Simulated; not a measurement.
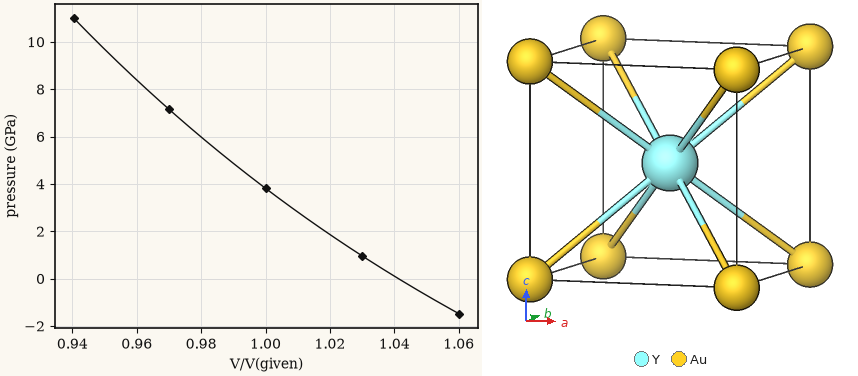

Pressure against V/V(given) for YAu, space group Pm-3m (No. 221). The conventional cell is drawn beside the plot.

V(given) is 22.54 Å³/atom.

The pressure falls from 11.0 GPa at V/V(given) 0.941 to −1.5 GPa at 1.060, and changes sign near 1.042. The volume at zero pressure from a fit of the pressures is 23.5 Å³/atom. The bulk modulus from that fit is 85.7 GPa.

How it was computed, with an electronic-structure code: periodic Kohn-Sham DFT of a crystal at fixed atoms, scaled to the stated factor times the given cell; pressure positive in compression. Level: PBE, no spin-orbit coupling.

```
       setting            value
        method  frozen-core PAW
    relativity           scalar
        k mesh         10×10×10
   occupations      Fermi–Dirac
smearing width          0.05 eV
   wave cutoff           420 eV
       PAW set           soft_2
```

Cell as given: a = 3.559 Å, b = 3.559 Å, c = 3.559 Å, α = 90.00°, β = 90.00°, γ = 90.00°; 2 atoms.

Note: no spin-orbit coupling on heavy atoms.

Cost: 5 timed runs behind this (inputs of 2 atoms) took 3.9 to 11 s of wall time each (median 5.2 s), on one thread (processor not recorded). Launch command: `dft run input.yaml --threads 1 --pin off --max-ram 2048MiB --backend cpu --events-out ev --progress --plain --runs-dir out`. The program was a development build.
